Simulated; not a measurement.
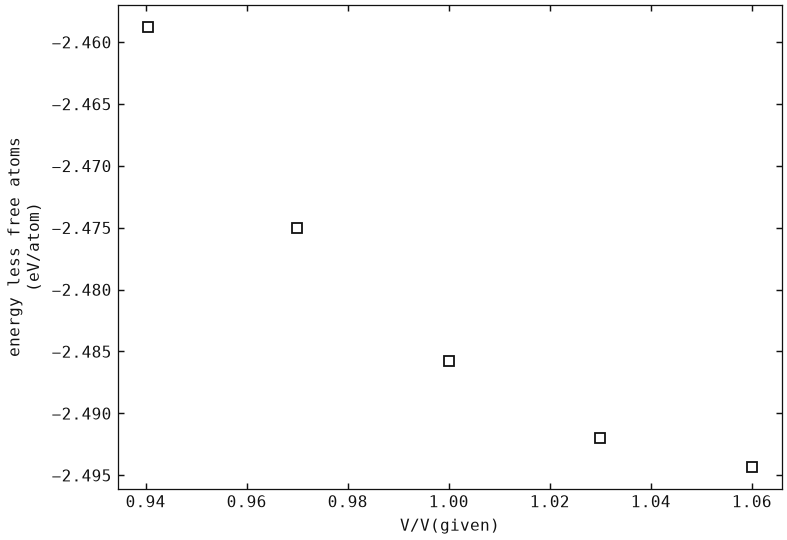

The figure shows the energy less free atoms against V/V(given).

Method: periodic Kohn-Sham DFT of a crystal at fixed atoms, scaled to the stated factor times the given cell; pressure positive in compression, energy less spherical unpolarised free atoms. Level: PBE, no spin-orbit coupling.

Question: For which of these solids was it computed?
A. TlI, Pm-3m (No. 221), 37.0 Å³/atom
B. HgPd, P4/mmm (No. 123), 16.9 Å³/atom
C. TlCl, Pm-3m (No. 221), 28.2 Å³/atom

Answer: A, TlI: energy less free atoms from −2.4943 eV/atom to −2.4588 eV/atom. The others give: TlCl, energy less free atoms from −2.9941 eV/atom to −2.9702 eV/atom; HgPd, energy less free atoms from −2.1267 eV/atom to −2.0162 eV/atom.

For HgPd, limits of the calculation: no spin-orbit coupling on heavy atoms; the volumes run don't bracket the minimum of the energy, so any equilibrium value is extrapolated; the atomic fractions, and in a volume scan the shape, are frozen while scaling, which makes layered, chain and framework solids too stiff.

For TlCl, limits of the calculation: no spin-orbit coupling on heavy atoms; the volumes run don't bracket the minimum of the energy, so any equilibrium value is extrapolated.

For TlI, limits of the calculation: no spin-orbit coupling on heavy atoms; the volumes run don't bracket the minimum of the energy, so any equilibrium value is extrapolated.

Run times: 15 timed runs behind this (inputs of 2 atoms) took 5.4 to 90 s of wall time each (median 7.1 s), on one thread (processor not recorded). The program was a development build.
